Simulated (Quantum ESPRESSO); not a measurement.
# GaAs (F-43m) in Quantum ESPRESSO: convergence with wavefunction cutoff

Aim: find how far wavefunction cutoff must go before the results for GaAs settle, at LDA. This setting moves, with any that are tied to it; all else stays.

Everything below comes from runs of Quantum ESPRESSO 7.5. Logs are shortened: lines on timing, memory, paths and dates and some standing lists are left out, and cuts for length are marked.

## 1. The crystal as given

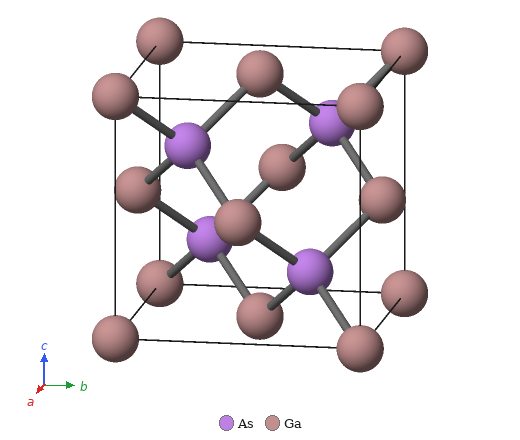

The structure, seen slightly off an axis (arsenic purple, gallium pink).

## 2. With wavefunction cutoff 42 Ry

pw.in

```
&CONTROL
  calculation = 'scf'
  prefix = 'pwscf'
  outdir = './tmp'
  pseudo_dir = './pseudo'
  tprnfor = .true.
  tstress = .true.
  disk_io = 'nowf'
/
&SYSTEM
  ibrav = 0
  nat = 2
  ntyp = 2
  ecutwfc = 42
  nbnd = 31
  occupations = 'smearing'
  smearing = 'gaussian'
  degauss = 0.00367493
/
&ELECTRONS
  conv_thr = 4d-10
  electron_maxstep = 120
  mixing_beta = 0.5
/
ATOMIC_SPECIES
As    74.9216 As.upf
Ga    69.7230 Ga.upf
CELL_PARAMETERS angstrom
   0.0000000000    2.8268500000    2.8268500000
   2.8268500000    0.0000000000    2.8268500000
   2.8268500000    2.8268500000    0.0000000000
ATOMIC_POSITIONS crystal
As     0.7500000000    0.7500000000    0.7500000000
Ga     0.0000000000    0.0000000000    0.0000000000
K_POINTS automatic
8 8 8 0 0 0
```

Potentials or basis: PseudoDojo 0.4.1 SR LDA stringent.

Started as:

```bash
> OMP_NUM_THREADS=1 pw.x -in pw.in > pw.out
```

pw.out:

```text
This program is part of the open-source Quantum ESPRESSO suite
     for quantum simulation of materials; please cite
[... 9 lines left out ...]
     --------------------
     sticks:   dense  smooth     PW     G-vecs:    dense   smooth      PW
     Sum         661     661    199                11191    11191    1917

     Using Slab Decomposition

     bravais-lattice index     =            0
     lattice parameter (alat)  =       7.5547  a.u.
     unit-cell volume          =     304.8842 (a.u.)^3
     number of atoms/cell      =            2
     number of atomic types    =            2
     number of electrons       =        44.00
     number of Kohn-Sham states=           31
     kinetic-energy cutoff     =      42.0000  Ry
     charge density cutoff     =     168.0000  Ry
     scf convergence threshold =      4.0E-10
     mixing beta               =       0.5000
     number of iterations used =            8  plain     mixing
     Exchange-correlation= SLA  PW   NOGX NOGC
                           (   1   4   0   0   0   0   0)

     celldm(1)=   7.554690  celldm(2)=   0.000000  celldm(3)=   0.000000
     celldm(4)=   0.000000  celldm(5)=   0.000000  celldm(6)=   0.000000

     crystal axes: (cart. coord. in units of alat)
               a(1) = (   0.000000   0.707107   0.707107 )
               a(2) = (   0.707107   0.000000   0.707107 )
               a(3) = (   0.707107   0.707107   0.000000 )

     reciprocal axes: (cart. coord. in units 2 pi/alat)
               b(1) = ( -0.707107  0.707107  0.707107 )
               b(2) = (  0.707107 -0.707107  0.707107 )
               b(3) = (  0.707107  0.707107 -0.707107 )

     PseudoPot. # 1 for As read from file:
     As.upf
     Pseudo is Norm-conserving + core correction, Zval = 23.0
     Generated using ONCVPSP code by D. R. Hamann
     Using radial grid of 1326 points,  6 beta functions with:
                l(1) =   0
                l(2) =   0
                l(3) =   1
                l(4) =   1
                l(5) =   2
                l(6) =   2

     PseudoPot. # 2 for Ga read from file:
     Ga.upf
     Pseudo is Norm-conserving + core correction, Zval = 21.0
     Generated using ONCVPSP code by D. R. Hamann
     Using radial grid of 1858 points,  6 beta functions with:
                l(1) =   0
                l(2) =   0
                l(3) =   1
                l(4) =   1
                l(5) =   2
                l(6) =   2

     atomic species   valence    mass     pseudopotential
     As               23.00    74.92160     As( 1.00)
     Ga               21.00    69.72300     Ga( 1.00)

     24 Sym. Ops. (no inversion) found

   Cartesian axes

     site n.     atom                  positions (alat units)
         1        As     tau(   1) = (   1.0606602   1.0606602   1.0606602  )
         2        Ga     tau(   2) = (   0.0000000   0.0000000   0.0000000  )

     number of k points=    29  Gaussian smearing, width (Ry)=  0.0037
                       cart. coord. in units 2pi/alat
        k(    1) = (   0.0000000   0.0000000   0.0000000), wk =   0.0039062
        k(    2) = (   0.0883883   0.0883883  -0.0883883), wk =   0.0312500
        k(    3) = (   0.1767767   0.1767767  -0.1767767), wk =   0.0312500
        k(    4) = (   0.2651650   0.2651650  -0.2651650), wk =   0.0312500
        k(    5) = (  -0.3535534  -0.3535534   0.3535534), wk =   0.0156250
        k(    6) = (   0.1767767   0.0000000   0.0000000), wk =   0.0234375
[... 21 lines left out ...]
        k(   28) = (  -0.7071068   0.1767767  -0.0000000), wk =   0.0468750
        k(   29) = (  -0.7071068   0.3535534   0.0000000), wk =   0.0234375

     Dense  grid:    11191 G-vectors     FFT dimensions: (  32,  32,  32)

     Check: negative core charge=   -0.007372

     Initial potential from superposition of free atoms

     starting charge      43.9977, renormalised to      44.0000
     Starting wfcs are   26 randomized atomic wfcs +    5 random wfcs

     Self-consistent Calculation

     iteration #  1     ecut=    42.00 Ry     beta= 0.50
     Davidson diagonalization with overlap
     ethr =  1.00E-02,  avg # of iterations =  6.6

     total energy              =   -1081.44784638 Ry
     estimated scf accuracy    <      11.97775910 Ry

     iteration #  2     ecut=    42.00 Ry     beta= 0.50
     Davidson diagonalization with overlap
     ethr =  1.00E-02,  avg # of iterations =  2.0
[... 50 lines left out ...]
     total energy              =   -1083.47370077 Ry
     estimated scf accuracy    <          6.4E-10 Ry

     iteration # 10     ecut=    42.00 Ry     beta= 0.50
     Davidson diagonalization with overlap
     ethr =  1.45E-12,  avg # of iterations =  2.0

     End of self-consistent calculation

          k = 0.0000 0.0000 0.0000 (  1411 PWs)   bands (ev):

  -207.1097-163.1497-134.4891-134.4891-134.4891-100.3089-100.3089-100.3089
   -27.2818 -27.2818 -27.2818 -27.0863 -27.0863  -5.2750  -5.2750  -5.2750
    -4.9817  -4.9817  -4.7554   7.1612  10.4539  10.4539  10.4539  14.0557
    14.0557  14.0557  16.0368  21.6661  21.6661  21.6702  21.6766

          k = 0.0884 0.0884-0.0884 (  1411 PWs)   bands (ev):

  -207.1090-163.1496-134.5016-134.5016-134.4449-100.3168-100.3168-100.2626
   -27.3621 -27.2809 -27.2809 -27.0307 -27.0307  -5.3895  -5.2085  -5.2085
    -4.9779  -4.9779  -4.5362   6.2414  10.1608  10.1608  10.4810  13.9929
    14.4325  14.4325  17.4578  20.2197  20.2197  20.7110  23.7689
[... 120 lines left out ...]
          k = 0.0000-0.5303 0.5303 (  1408 PWs)   bands (ev):

  -207.0933-163.1471-134.3954-134.2240-134.2150-100.2331-100.0910-100.0874
   -27.0814 -27.0744 -26.9866 -26.9396 -26.6865  -5.3326  -4.9974  -4.9840
    -4.9548  -4.7141  -2.4971   2.1899   6.2388   7.9340  11.5706  14.4238
    17.6099  18.4595  18.6496  21.4909  24.1099  25.4142  27.1542

          k =-0.7071 0.0000 0.0000 (  1388 PWs)   bands (ev):

  -207.0684-163.1445-134.2707-133.6547-133.6547-100.1355 -99.6211 -99.6211
   -26.8801 -26.8801 -26.4452 -26.1228 -25.9622  -4.8475  -4.8348  -4.8348
    -4.4969  -4.0614  -2.2892   2.0453   7.5684   7.5684  11.2486  11.2558
    20.4589  20.4589  20.5449  22.3850  24.4802  24.4802  25.0068

          k = 0.3536 0.1768 0.0000 (  1395 PWs)   bands (ev):

  -207.0822-163.1463-134.2300-134.1058-133.8548-100.0958 -99.9962 -99.7879
   -27.4136 -26.8868 -26.5852 -26.3873 -26.2224  -5.3289  -5.0430  -4.6405
    -4.5703  -4.4560  -3.4368   3.8862   7.7669   8.9510  12.3184  13.1643
    15.7035  16.6311  18.9102  20.8351  21.4834  23.8779  24.5023
[... 29 lines left out ...]
          k = 0.0000-0.3536 0.5303 (  1400 PWs)   bands (ev):

  -207.0835-163.1460-134.2806-134.0553-134.0261-100.1423 -99.9524 -99.9329
   -27.0895 -26.9142 -26.7668 -26.6521 -26.4076  -5.2876  -5.0031  -4.7854
    -4.6855  -4.4825  -2.6119   2.4090   6.2832   7.8920  12.8412  15.1592
    15.4024  17.7152  19.1324  21.0988  23.8723  24.4245  26.3931

          k =-0.7071 0.1768-0.0000 (  1400 PWs)   bands (ev):

  -207.0836-163.1461-134.2250-134.2149-133.9036-100.0976-100.0861 -99.8303
   -27.0477 -26.9982 -26.8404 -26.6313 -26.2628  -5.1903  -5.0161  -4.9057
    -4.7876  -4.3341  -2.4071   2.1078   7.0226   7.0881  12.4007  12.4156
    18.1425  18.3377  21.2418  22.7174  23.9461  24.1373  27.2876

          k =-0.7071 0.3536 0.0000 (  1424 PWs)   bands (ev):

  -207.1148-163.1494-134.7511-134.5771-134.5708-100.5251-100.3850-100.3772
   -27.6325 -27.6292 -27.4526 -27.1729 -26.9973  -5.7910  -5.5067  -5.3503
    -5.0501  -4.9384  -2.5338   2.1556   6.5984   6.7370  13.9910  14.7951
    15.0811  16.2641  21.3233  22.7814  23.6836  24.1760  27.3961

     the Fermi energy is    10.1468 ev

!    total energy              =   -1083.47370077 Ry
     estimated scf accuracy    <          4.4E-11 Ry
     smearing contrib. (-TS)   =      -0.00012172 Ry
     internal energy E=F+TS    =   -1083.47357905 Ry

     The total energy is F=E-TS. E is the sum of the following terms:
     one-electron contribution =    -911.98781745 Ry
     hartree contribution      =     423.56931385 Ry
     xc contribution           =    -106.28556574 Ry
     ewald contribution        =    -488.76950971 Ry

     convergence has been achieved in  10 iterations

     Forces acting on atoms (cartesian axes, Ry/au):

     atom    1 type  1   force =     0.00000000    0.00000000   -0.00000000
     atom    2 type  2   force =    -0.00000000   -0.00000000    0.00000000

     Total force =     0.000000     Total SCF correction =     0.000000

     Computing stress (Cartesian axis) and pressure

          total   stress  (Ry/bohr**3)                   (kbar)     P=   -34932.43
  -0.23746581   0.00000000  -0.00000000       -34932.43        0.00       -0.00
   0.00000000  -0.23746581   0.00000000            0.00   -34932.43        0.00
  -0.00000000   0.00000000  -0.23746581           -0.00        0.00   -34932.43

=------------------------------------------------------------------------------=
   JOB DONE.
=------------------------------------------------------------------------------=
```

Wall time 12 s (1 thread of Arm Neoverse V2, shared host); peak memory 0.05 GiB.

Results:

```yaml
Free_energy: -14741.4107 eV
Pressure: -3493.2 GPa
Band_gap_on_the_k_mesh: none (metal or under the smearing width)
```

## 3. With wavefunction cutoff 53 Ry

pw.in: that of step 2 with these lines changed.

```diff
@@ -13,3 +13,3 @@
   ntyp = 2
-  ecutwfc = 42
+  ecutwfc = 53
   nbnd = 31
```

Potentials or basis: PseudoDojo 0.4.1 SR LDA stringent.

Started as:

```bash
> OMP_NUM_THREADS=1 pw.x -in pw.in > pw.out
```

Wall time 21 s (1 thread of Arm Neoverse V2, shared host); peak memory 0.07 GiB.

What came out:

```
Free energy            : -15000.3481 eV
Pressure               : -1805.4 GPa
Band gap on the k mesh : none (metal or under the smearing width)
```

## 4. With wavefunction cutoff 64 Ry

pw.in: that of step 3 with these lines changed.

```diff
@@ -13,3 +13,3 @@
   ntyp = 2
-  ecutwfc = 53
+  ecutwfc = 64
   nbnd = 31
```

Started as:

```bash
> OMP_NUM_THREADS=1 pw.x -in pw.in > pw.out
```

It took 32 s on 1 thread of Arm Neoverse V2, shared host; peak memory 0.08 GiB.

What came out:

- Free energy: -15099.0745 eV
- Pressure: -741.6 GPa
- Band gap on the k mesh: none (metal or under the smearing width)

## 5. With wavefunction cutoff 74 Ry

pw.in: that of step 4 with these lines changed.

```diff
@@ -13,3 +13,3 @@
   ntyp = 2
-  ecutwfc = 64
+  ecutwfc = 74
   nbnd = 31
```

Started as:

```bash
> OMP_NUM_THREADS=1 pw.x -in pw.in > pw.out
```

Run time: 48 s. Hardware: 1 thread of Arm Neoverse V2, shared host; peak memory 0.1 GiB.

What came out:

| Item | Value |
| --- | --- |
| Free energy | -15128.0827 eV |
| Pressure | -258.3 GPa |
| Band gap on the k mesh | 0.16 eV, direct |

## 6. With wavefunction cutoff 85 Ry

pw.in: that of step 5 with these lines changed.

```diff
@@ -13,3 +13,3 @@
   ntyp = 2
-  ecutwfc = 74
+  ecutwfc = 85
   nbnd = 31
```

Potentials or basis: PseudoDojo 0.4.1 SR LDA stringent.

Started as:

```bash
> OMP_NUM_THREADS=1 pw.x -in pw.in > pw.out
```

It took 48 s on 1 thread of Arm Neoverse V2, shared host; peak memory 0.11 GiB.

The run converged. Its results:

```yaml
Free_energy: -15136.2363 eV
Pressure: -59.3 GPa
Band_gap_on_the_k_mesh: 0.25 eV, direct
```

## 7. With wavefunction cutoff 95 Ry

pw.in: that of step 6 with these lines changed.

```diff
@@ -13,3 +13,3 @@
   ntyp = 2
-  ecutwfc = 85
+  ecutwfc = 95
   nbnd = 31
```

Started as:

```bash
> OMP_NUM_THREADS=1 pw.x -in pw.in > pw.out
```

Wall time 53 s (1 thread of Arm Neoverse V2, shared host); peak memory 0.13 GiB.

Results (log left out):

| Quantity | Value |
| --- | --- |
| Free energy | -15137.5831 eV |
| Pressure | -11.9 GPa |
| Band gap on the k mesh | 0.28 eV, direct |

## 8. With wavefunction cutoff 106 Ry

pw.in: that of step 7 with these lines changed.

```diff
@@ -13,3 +13,3 @@
   ntyp = 2
-  ecutwfc = 95
+  ecutwfc = 106
   nbnd = 31
```

Started as:

```bash
> OMP_NUM_THREADS=1 pw.x -in pw.in > pw.out
```

Run time: 72 s. Hardware: 1 thread of Arm Neoverse V2, shared host; peak memory 0.15 GiB.

Results (log left out):

| Quantity | Value |
| --- | --- |
| Free energy | -15137.7662 eV |
| Pressure | -2.6 GPa |
| Band gap on the k mesh | 0.28 eV, direct |

## 9. With wavefunction cutoff 127 Ry

pw.in: that of step 8 with these lines changed.

```diff
@@ -13,3 +13,3 @@
   ntyp = 2
-  ecutwfc = 106
+  ecutwfc = 127
   nbnd = 31
```

Potentials or basis: PseudoDojo 0.4.1 SR LDA stringent.

Started as:

```bash
> OMP_NUM_THREADS=1 pw.x -in pw.in > pw.out
```

Wall time 99 s (1 thread of Arm Neoverse V2, shared host); peak memory 0.19 GiB.

Results (log left out):

| Quantity | Value |
| --- | --- |
| Free energy | -15137.7774 eV |
| Pressure | -1.9 GPa |
| Band gap on the k mesh | 0.28 eV, direct |

## 10. With wavefunction cutoff 159 Ry

pw.in: that of step 9 with these lines changed.

```diff
@@ -13,3 +13,3 @@
   ntyp = 2
-  ecutwfc = 127
+  ecutwfc = 159
   nbnd = 31
```

Started as:

```bash
> OMP_NUM_THREADS=1 pw.x -in pw.in > pw.out
```

It took 97 s on 1 thread of Arm Neoverse V2, shared host; peak memory 0.26 GiB.

Results (log left out):

```
Free energy            : -15137.7809 eV
Pressure               : -1.9 GPa
Band gap on the k mesh : 0.28 eV, direct
```

## 11. Result

| wavefunction cutoff | energy less the tightest run, at zero smearing (meV/atom) | pressure (GPa) | gap on the mesh (eV) | SCF cycles | CPU time (s) | peak memory (GiB) |
| --- | --- | --- | --- | --- | --- | --- |
| 42 Ry | 198185.52 | -3493.24 | 0.000 | 10 | 12 | 0.05 |
| 53 Ry | 68716.43 | -1805.42 | 0.000 | 9 | 21 | 0.07 |
| 64 Ry | 19353.26 | -741.62 | 0.000 | 10 | 32 | 0.08 |
| 74 Ry | 4849.10 | -258.26 | 0.164 | 9 | 48 | 0.1 |
| 85 Ry | 772.31 | -59.30 | 0.251 | 9 | 48 | 0.11 |
| 95 Ry | 98.90 | -11.88 | 0.275 | 9 | 53 | 0.13 |
| 106 Ry | 7.36 | -2.65 | 0.280 | 9 | 72 | 0.15 |
| 127 Ry | 1.74 | -1.88 | 0.280 | 9 | 99 | 0.19 |
| 159 Ry | 0.00 | -1.87 | 0.280 | 9 | 97 | 0.26 |

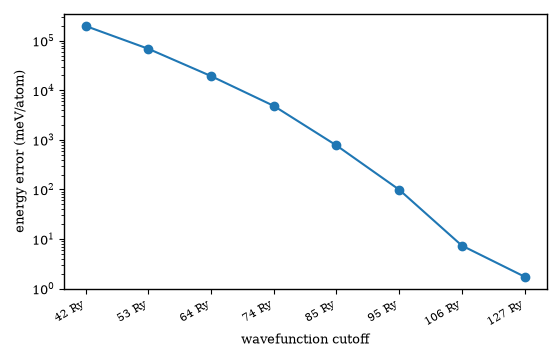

Size of the energy error against the tightest run, which is left out; errors under 0.01 meV/atom are drawn at 0.01, and the dashed line marks 1 meV/atom.

Against the tightest run, the pressure stays within 0.1 GPa from 127 Ry on; the gap on the mesh stays within 0.01 eV from 95 Ry on. Not settled before the last step: the energy (to 1 meV/atom). The tightest run that finished is the yardstick and may itself not be fully converged.
